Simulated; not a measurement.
Given this structure:

```yaml
crystal:
  lattice:
    - [7.77671, 0.00000, 0.00000]
    - [0.00000, 6.05238, 0.00000]
    - [-3.06633, 0.00000, 3.80047]
  atoms:
    - { symbol: Al, position: [0.34128, 0.15872, 0.84582] }
    - { symbol: Al, position: [0.34128, 0.84128, 0.34582] }
    - { symbol: Al, position: [0.65872, 0.84128, 0.15418] }
    - { symbol: Al, position: [0.65872, 0.15872, 0.65418] }
    - { symbol: Cu, position: [0.50000, 0.49009, 0.75000] }
    - { symbol: Cu, position: [0.50000, 0.50991, 0.25000] }
    - { symbol: Al, position: [0.84128, 0.65872, 0.84582] }
    - { symbol: Al, position: [0.84128, 0.34128, 0.34582] }
    - { symbol: Al, position: [0.15872, 0.34128, 0.15418] }
    - { symbol: Al, position: [0.15872, 0.65872, 0.65418] }
    - { symbol: Cu, position: [0.00000, 0.99009, 0.75000] }
    - { symbol: Cu, position: [0.00000, 0.00991, 0.25000] }
```

**Before looking at a picture, describe the arrangement of atoms.**

Formula: Al$_{2}$Cu. Its lattice is base-centred monoclinic, its space group C2/c (No. 15). Counting shared atoms by their share gives 8 Al, 4 Cu, or 12 atoms. Counting contacts within bonding distance, the coordination numbers are Al 7 and Cu 10.

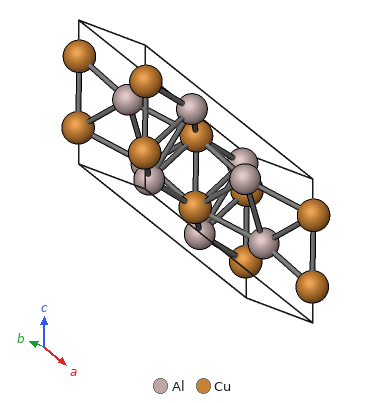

Crystal structure, ball-and-stick style, seen slightly off an axis. The conventional unit cell is outlined; an atom on or near a face, edge or corner is repeated at each equivalent position.

The cell started as a structure as deposited in the Crystallography Open Database. The cell was then strained or its atoms displaced on purpose. It was run through an electronic-structure code as a DFT input.

Timing: the PBE single point behind this (6 atoms in its input) took 39 s of wall time on 2 threads of Arm Neoverse V2, with a peak memory of 1.1 GiB. Launch command: `dft run input.yaml --threads 2 --pin off --max-ram 5120MiB --backend cpu --events-out ev --progress --plain --runs-dir out`. The host was shared with other jobs. The program was a development build.
